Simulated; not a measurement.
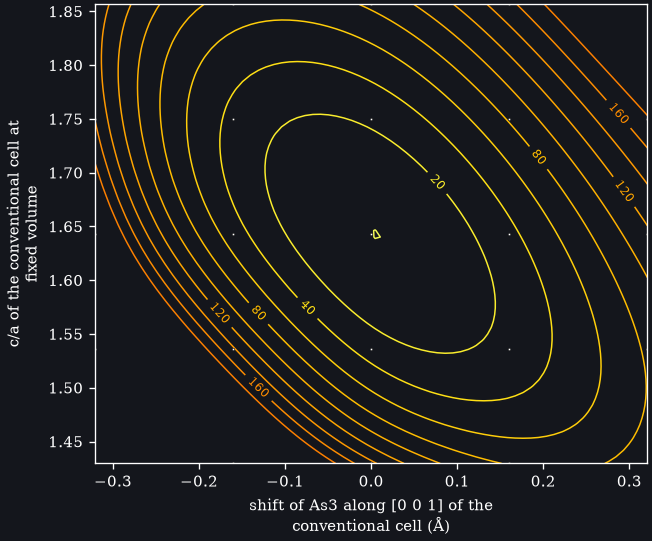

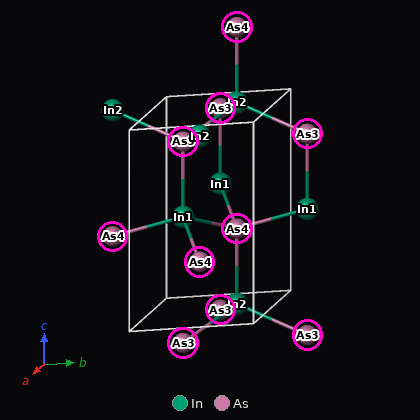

Energy landscape of InAs (P6_3mc, No. 186; 4 atoms in the cell). The energy is mapped over a free internal coordinate and the cell. Coordinates scanned: (1) shift of As3 along [0 0 1] of the conventional cell, Cartesian (0 0 1), its symmetry partners moved as symmetry demands (measured in the relaxed cell); (2) c/a of the conventional cell at fixed volume. Nothing is relaxed (all other coordinates fixed). Grid: 5 × 5 points. Points are written as (first, second). Energies are in meV/atom, from the lowest grid point. 5 points of the grid have a gap on the k-mesh. All numbers below come from an electronic-structure code, DFT PBE, scalar-relativistic, plane waves, PAW. Settings: cutoff 420 eV, k-mesh 12×12×6 in the order of the run's cell vectors, gaussian smearing 0.15 eV, no spin polarisation.

In the figure: contour lines labelled in meV/atom (none above 180), dots at the grid points. Between grid points the surface is interpolated. The second picture is the structure at the lowest point

Summarise what can be read from the map.

The lowest grid point is at (0.00 Å, 1.643). No other kind of well shows on this grid. The highest grid point, (−0.32 Å, 1.430), lies 773 meV/atom above the lowest. Round the minimum the valley is strongly tilted: raising the first coordinate shifts the best value of the second coordinate downwards (coupling k₁₂/√(k₁₁k₂₂) about 0.6).

Grid values (meV/atom):

```tsv
second ↓, first →	−0.32	−0.16	0.00	0.16	0.32
1.857	156	73	84	155	260
1.750	160	35	24	82	178
1.643	238	50	0	35	117
1.536	427	142	31	27	83
1.430	773	349	145	79	92
```

Time for the 25 points that were run: 12 min on 2 threads of Arm Neoverse N1 (shared host).

PAW datasets: the set soft_1.
